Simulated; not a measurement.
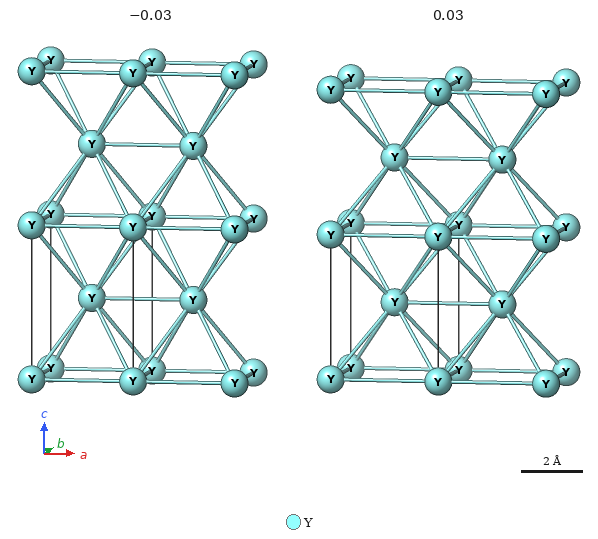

Solid Y (set up in Fm-3m), under biaxial strain in the a–b plane (c relaxed, atoms fixed by symmetry), with energies (extrapolated to zero smearing) counted from the relaxed crystal, which is the row at zero; the cubic crystal is set up in a tetragonal cell with a = a(cubic)/√2 and c = a(cubic). The picture shows the first and the last member. Style: ball-and-stick. Shown: the cell of the calculation, repeated 2 × 1 × 2 with one cell outlined, slightly off an axis.

Computed with an electronic-structure code: DFT PBEsol, scalar-relativistic, plane waves, PAW. Set-up: plane-wave cutoff 420 eV; k-point mesh 14 × 14 × 10; occupations gaussian; smearing width 0.1 eV; no spin polarisation; force threshold 0.008 eV/Å.

| strain | energy (meV/atom) | a (Å) | c (Å) |
| --- | --- | --- | --- |
| −0.03 | 11.11 | 3.414 | 5.125 |
| −0.02 | 4.66 | 3.449 | 5.076 |
| −0.01 | ? | ? | ? |
| 0.0 | 0.00 | 3.519 | 4.977 |
| 0.01 | 1.21 | 3.554 | 4.923 |
| 0.02 | 4.64 | 3.590 | 4.871 |
| 0.03 | 10.15 | 3.625 | 4.818 |

Question: Estimate the missing row from the others, and compare with the calculation.

Answer: A parabola through three neighbouring rows (−0.03, −0.02, 0.0) gives, with Lagrange weights, (−0.3333)(11.11) + (1.0000)(4.66) + (0.3333)(0.00) = 0.96 meV/atom. The calculation gives 1.07 meV/atom (a = 3.484 Å, c = 5.026 Å). The estimate is 0.11 meV/atom too low. From the first member to the last: Y–Y 3.414 → 3.625 Å.

The whole series:

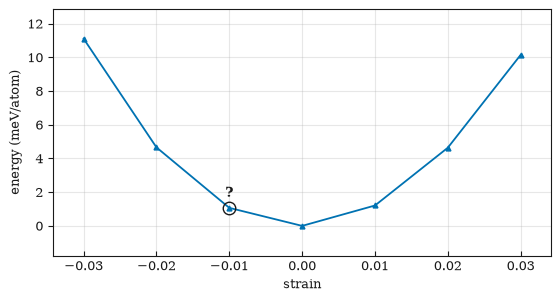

Whether another phase lies lower wasn't checked.

Wall time of the runs with 2 atoms in the input, where recorded: PBEsol single point, 7.6 s; PBEsol cell relaxation (6 runs), 34 to 41 s each. They ran on one thread of Arm Neoverse V1. Launch command: `dft run input.yaml --threads 1 --pin off --max-ram 2560MiB --backend cpu --events-out ev --progress --plain --runs-dir out`. Each time covers all that its run computed. The hosts were shared, so the times are rough. The program was a development build.
